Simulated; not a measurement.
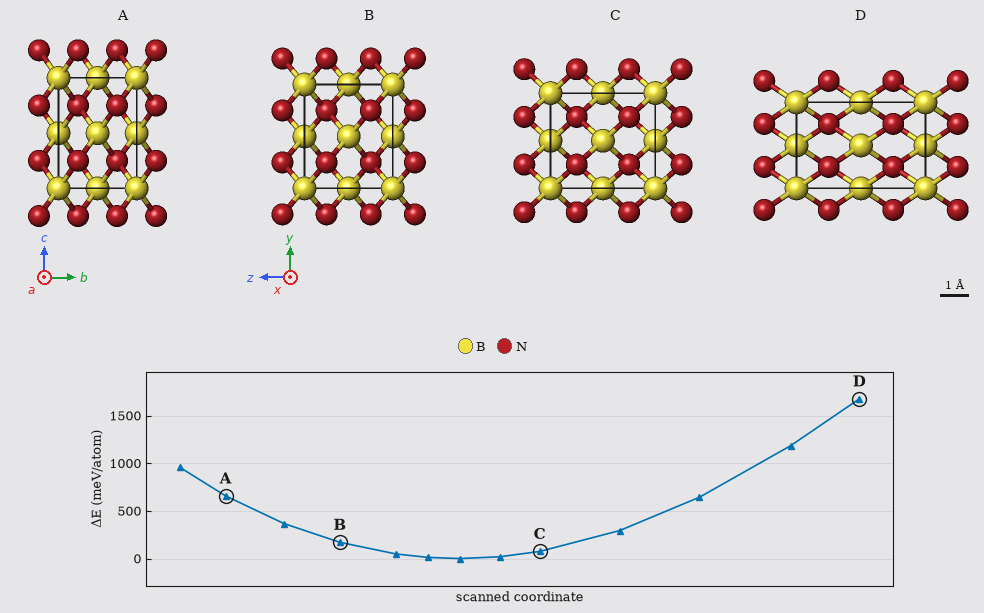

Frames of a one-coordinate scan of solid BN (F-43m). x, y and z are the Cartesian axes of the input. Style: ball-and-stick. Shown: the conventional cell (4 times the calculation's cell), along the a axis. Lengths and directions refer to the drawn axes.

These are results of an electronic-structure code, DFT PBE, scalar-relativistic, plane waves, PAW, not measurements. (plane-wave cutoff 420 eV; k-point mesh 12 × 12 × 12; occupations gaussian; smearing width 0.05 eV; no spin polarisation). Energies (free energies at the smearing named) are counted from the relaxed crystal.

Question: Which coordinate changes from frame to frame?

Answer: The ratio of the cell's length along z to its lengths across, counted as 1 for the reference, is changed at fixed volume (a tetragonal or Bain path), with the atoms kept at their fractional coordinates. In the frames the relative ratio is 0.707 (A), 0.85 (B), 1.10 (C), 1.50 (D). Of the computed points the lowest is at the relative ratio 1.00, 0 meV/atom. At the ends of the scan the energy is 956 meV/atom (0.65) and 1676 meV/atom (1.50). The distortion takes the space group from F-43m to I-4m2. At the relative ratio 1.50 the cell of the drawing goes a 3.625 → 3.166 Å, b 3.625 → 4.750 Å, c 3.625 → 3.166 Å. The band gap on the mesh, 4.46 eV in the reference, closes at 0.65, 1.50.

Cost: 13 of the runs behind this (PBE single point; inputs of 2 atoms) took 1.1 to 2.4 s of wall time each (median 1.6 s), on one thread of Arm Neoverse V2. Launch command: `dft run input.yaml --threads 1 --pin off --max-ram 2560MiB --backend cpu --events-out ev --progress --plain --runs-dir out`. The hosts were shared with other jobs. The program was a development build.
